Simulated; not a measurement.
# Ti$_{3}$H: single-point calculation (part 2 of 2)

The same run, continued: Ti$_{3}$H (slab, 4 atoms in the cell); DFT PBE, scalar-relativistic, plane waves, PAW, PAW set soft_1, spin-polarised; cutoff 420 eV, 9×9×1 k-mesh, Gaussian smearing of 0.1 eV, collinear spins. The structure derives from an entry of the Crystallography Open Database.

Geometry of the input (Å; fractional positions):
```
2.9075  0.0000  0.0000
0.0000  2.9075  0.0000
0.0000  0.0000  20.8060
Ti 0.5000  0.5000  0.1923
Ti 0.0000  0.0000  0.2837
Ti 0.5000  0.5000  0.3752
H  1.0000  1.0000  0.3608
```

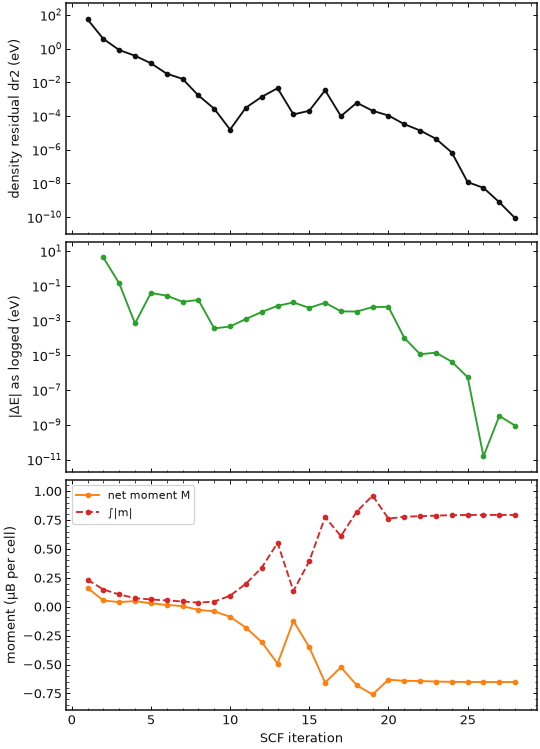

**Figure 1.** Convergence of the self-consistent field: density residual dr2, size of the energy change and magnetic moment against the SCF iteration. The residual falls unevenly and jumps up by a factor of two or more 5 times on the way down. The net moment goes from 0.2 to −0.7 μB per cell.

```
at 5 of the mixer's solves, the last at iteration 17, it left a direction of its history that read negative out of its fit and stepped the other way along it
WARN: The output density's exchange-correlation potential varies sharply where the density is thin. Do not read a vacuum level from v_tot or v_xc, or from such a field of the output density. On a cell that repeats whose density bears no net charge and no dipole along the vacuum's axis use v_es (v_loc + v_h of the components); under efield.dipole_correction with no amplitude use v_es + v_field, which holds any external_charges[].barrier, or the levels of the report's work_function block, which leave it out; under a non-zero efield.amplitude the vacuum is tilted and has no level; on a cell that repeats and bears such a dipole with no correction it is tilted too, and efield.dipole_correction with no amplitude gives each side of its ramp a level where efield: is served; in a cell that repeats whose density bears a net charge (total_charge, or a fill off its count) it is curved and has none; of a slab under crystal.periodic whose density bears no net charge use v_es, which has a level on each side, short of where the two are joined; of another it falls or rises all the way out and has none; of a slab beside external_charges read slab_vacuum_level instead, which it has where they leave it neutral. The grid or the basis barely resolves most such structure, and the values can differ between equally converged runs; as a rule a tighter scf.convergence.dr2_threshold does not remove it. Where the density itself ripples (under the LDA too) a higher basis.ecutwfc lessens it. The files hold the spikes' plane waves up to the density's cutoff. Files: v_tot_of_output_density and the like, and their columns of v_z.tsv (output.write_potential); v_xc_of_output_density and the like, and their columns of v_comp_z.tsv (output.write_potential_components). Measured: with its Gaussian average of σ = 0.25 Å subtracted twice, the exchange-correlation potential is over 0.1 eV at 661 of the grid points where the equally averaged density (valence and model cores) is under 1e-3 e/Å³, and 0.965 eV at the most among them, at an averaged density of 3.3e-8 e/Å³. The input density's (outcome.potential() and, of a run that writes arrays, v_tot and v_xc) is over 0.1 eV, so measured, at 123 points of its own thin density, 0.697 eV at the most. See output.write_potential in the manual, Limitations
SCF converged after 28 iterations
Magnetization: -0.6515 μB (18.1743 up, 18.8257 down)
Absolute magnetization: 0.7982 μB (∫|ρ↑−ρ↓|, with the PAW one-centre terms)
Spin contamination: 0.0537 ħ² per cell (⟨S²⟩ above its minimum at these occupations)
Per-site moments (μB) at R_I (Å): [(-0.39311174511004476, 1.155602813296531), (0.01795511291645745, 0.661244543085735), (-0.018645468561400348, 0.8570582763156772), (0.0007933312786930912, 0.661244543085735)]
Free energy (F): -7513.406217 eV
Harris-Foulkes:  -7513.406217 eV  (|F-HF|=1.55e-11)
Internal energy: -7513.387023 eV  (E = F + TS)
E sigma→0 (E₀):  -7513.396620 eV
Entropy (-TS):   -0.019195 eV (-4.799 meV/atom)
Fermi energy:    1.172907 eV
Dipole field:    D = -0.032738 V/Å  (p = -0.031822 e·Å, saw-weighted, corrected)
Work function:   Φ+ = 4.6036 eV   Φ− = 3.9224 eV
Levels:          The Fermi level and band energies are counted from a zero that moves with the ramp; work functions are not
--- Per-component energies (eV) ---
  E_band       = -915.343877
  E_kinetic    = 860.375576
  E_local      = -29883.060661  (includes V_loc(G=0)·N_el)
  E_nonlocal   = 184.283564
  E_hartree    = 14447.469836
  E_xc         = -357.142502
  E_vxc        = -447.586017  (∫ρ·V_xc dr)
  E_paw        = -3128.439986  (= ΣΔE_a)
  E_vpaw       = -524.348637  (= ΣTr[D̂ρ^β])
  E_aug_tail   = -0.001253  (compensation charges beyond the density's cutoff)
  E_efield     = 0.000521  (sawtooth field / dipole correction)
  E_vefield    = 0.053510  (∫n·V_field dr)
  E_ewald      = 10363.127883
  E_smearing   = -0.019195  (= −TS)
  E_closure    = -0.000000  (closes the sum)
  Σ components = -7513.406217   (vs F -7513.406217, Δ=0.00e0)
--- Forces (eV/Å), atoms counted from 1 ---
  atom   1  Ti    -0.00000000     0.00000000    -0.03381936
  atom   2  Ti    -0.00000000     0.00000000    -3.23705095
  atom   3  Ti     0.00000000     0.00000000     0.05308578
  atom   4  H      0.00000000     0.00000000     3.21777105
  max |Σ_I F_I| component: 1.35e-5 eV/Å
--- Band table (eV; the first three rows and the last of 30) ---
  k-point 0 ↑: bands = ["-55.6925", "-55.3526", "-55.1554", "-32.0764", "-31.8022", "-31.8022", "-31.7732", "-31.4262", "-31.4262", "-31.3796", "-31.2030", "-31.2030", "-6.9131", "-3.2318", "-1.6035", "-0.5352", "0.5534", "0.9005", "1.5323", "1.9564", "2.1581", "2.1581", "3.1070"]
  k-point 1 ↑: bands = ["-55.6864", "-55.3458", "-55.1536", "-32.0690", "-31.8700", "-31.7961", "-31.7567", "-31.4937", "-31.4189", "-31.3503", "-31.2389", "-31.2048", "-6.7021", "-2.9935", "-1.4057", "-0.4355", "0.6019", "0.8872", "1.5540", "1.9942", "2.1697", "2.2214", "2.8826"]
  k-point 2 ↑: bands = ["-55.6710", "-55.3282", "-55.1493", "-32.0676", "-31.9856", "-31.7808", "-31.7583", "-31.6060", "-31.3993", "-31.3392", "-31.3173", "-31.2108", "-6.1195", "-2.3471", "-0.9305", "-0.3459", "0.6939", "0.9111", "1.5374", "2.1218", "2.1438", "2.4110", "2.5135"]
  k-point 14 ↓: bands = ["-55.6233", "-55.6063", "-55.0735", "-32.1707", "-32.1685", "-32.0530", "-32.0448", "-32.0029", "-31.9181", "-31.4712", "-31.4691", "-31.4616", "-5.2842", "-0.9582", "-0.5076", "-0.3637", "-0.3567", "0.8054", "0.8713", "2.8657", "3.0544", "3.1423", "3.8249"]
--- Löwdin populations: 4 sites ---
  site symbol       q [e]    m [muB]
     0     Ti     11.8572    -0.6160
     1     Ti     11.8191     0.0317
     2     Ti     11.7200    -0.0144
     3      H      1.2352    -0.0010
  spilling = 0.009963 (of n_electrons = 37.000000)
```

### File populations.tsv
```
# site	symbol	l	j	q_up	q_dn
# orbitals = lowdin
# n_electrons = 37.000000
# spilling = 0.009963
0	Ti	0_3S	-	0.983304	0.983688
0	Ti	0_4S	-	0.433210	0.507138
0	Ti	1_3P	-	2.992469	2.993956
0	Ti	2_3D	-	1.211588	1.751801
1	Ti	0_3S	-	0.972217	0.972914
1	Ti	0_4S	-	0.412636	0.426146
1	Ti	1_3P	-	2.993346	2.994215
1	Ti	2_3D	-	1.547189	1.500428
2	Ti	0_3S	-	0.983127	0.983308
2	Ti	0_4S	-	0.362861	0.349215
2	Ti	1_3P	-	2.994248	2.994287
2	Ti	2_3D	-	1.512550	1.540393
3	H	0_1S	-	0.617072	0.618079
```

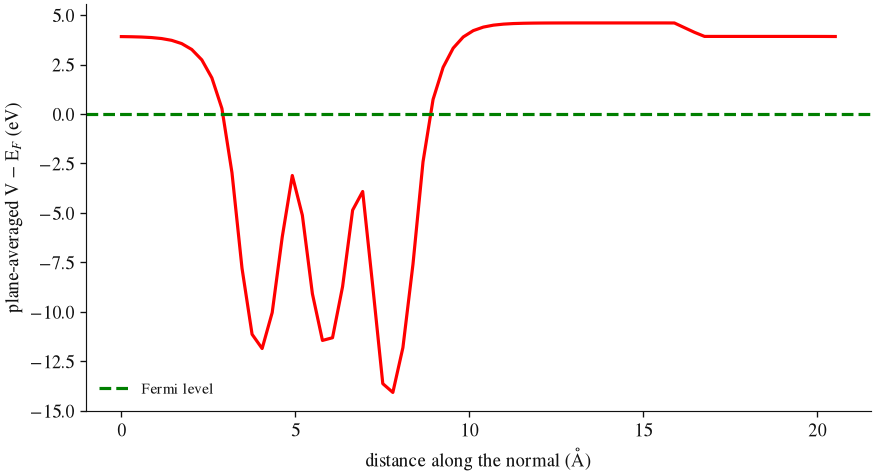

**Figure 2.** Plane average of the electrostatic potential energy of an electron across the cell, from the Fermi level. The vacuum level lies 4.60 eV above the Fermi level on the upper side and 3.92 eV on the lower.

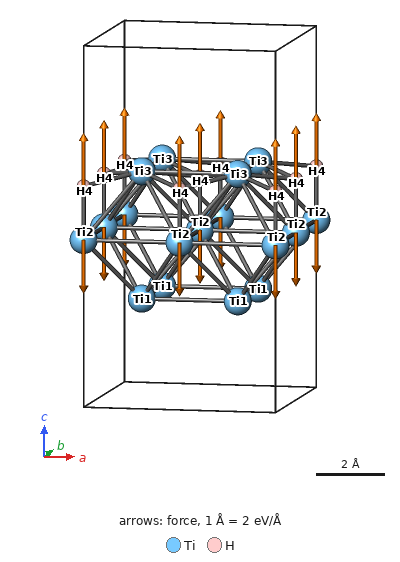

**Figure 3.** Forces on the atoms as orange arrows (ball-and-stick view of the 2 × 2 repeat of the cell, with the vacuum cut short, seen slightly off an axis; atoms are numbered from 1 in the order of the input); the smallest are left out. The largest act on Ti2 (3.24 eV/Å); H4 (3.22 eV/Å). The geometry is not a stationary point of this energy.

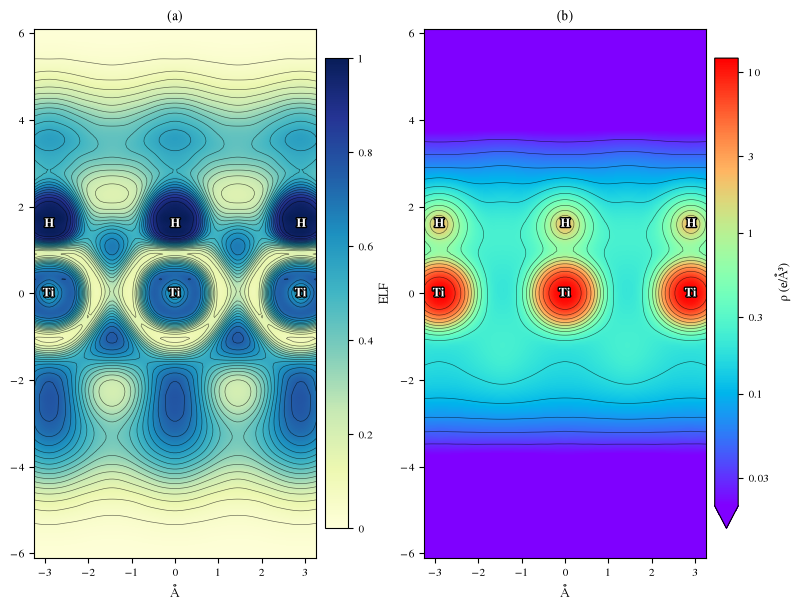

**Figure 4.** (a) ELF; (b) valence charge density (pseudo) on the (010) plane of the calculation cell, a cut from vacuum to vacuum. Atoms in the plane: Ti and H. Ti–H (1.60 Å): ρ is about 1.1 e/Å³ halfway, with its minimum of 0.67 e/Å³ about 1.0 Å from Ti; the ELF climbs to about 1 towards the hydrogen, as it does in any bond to H. Ti–Ti (2.91 Å): ρ is about 0.2 e/Å³ halfway; the ELF is about 0.25 at the midpoint (no localised pair between them). The density dies away to nearly zero in the vacuum. The strong features right at Ti lie inside the PAW spheres (semicore, d or f shells) and say nothing about bonding. In a PAW calculation such maps are meaningful between the atoms, not at the nuclei.

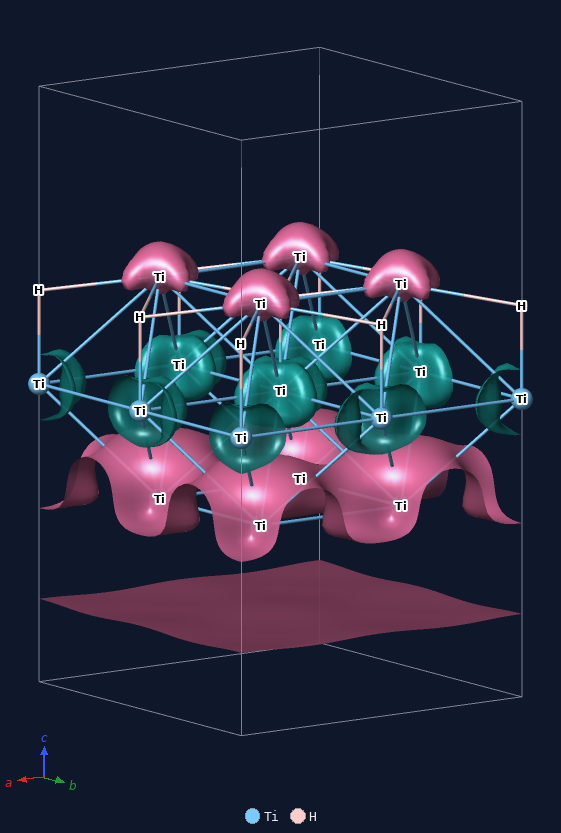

**Figure 5.** Isosurfaces of the spin density at +0.01 (teal) and −0.01 e/Å³ (pink), seen at an oblique angle. Sticks mark near contacts. The largest spin moments sit on Ti: −0.4 μB in one cell of 4 atoms: a single local moment. The cell of the calculation (4 atoms) carries 0.7 μB net.

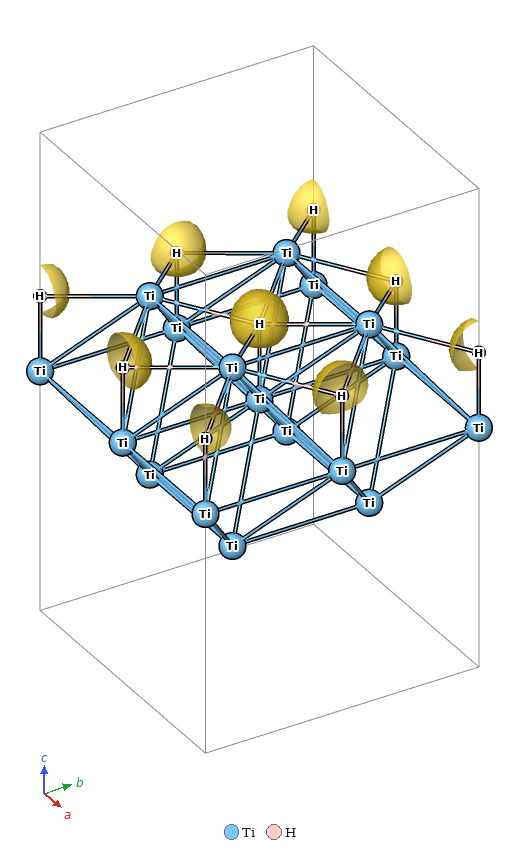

**Figure 6.** Isosurface of the ELF at 0.85 (yellow), seen at an oblique angle. Only the valence region is drawn (cores and ρ < 0.01 e/Å³ removed). Sticks mark near contacts. Along the contacts the grid gives the following. Ti–H (1.60 Å): the ELF climbs to about 1 towards the hydrogen. Ti–Ti (2.80 Å): the ELF is about 0.25 at the midpoint (no shared electron pair).

### Results in brief

| quantity | value |
| --- | --- |
| outcome | converged |
| electrons treated | 37 |
| free energy | −7513.4062 eV |
| work function, top face | 4.60 eV |
| work function, bottom face | 3.92 eV |
| Fermi energy | 1.173 eV |
| gap on the k-point mesh | none (metallic) |
| net moment of the cell | −0.65 μB |
| integrated absolute moment | 0.80 μB |
| work function (upper face) | 4.60 eV |
| largest force (length of the vector) | 3.237 eV/Å |
| hardware | 1 thread of Arm Neoverse V1, 24 GiB of memory available, shared host |
| wall time | 53 s |
| peak memory | 0.39 GiB |

### Remarks

The electronic state found may not be the lowest one. The program warns: the exchange-correlation potential is rough where the density is thin.
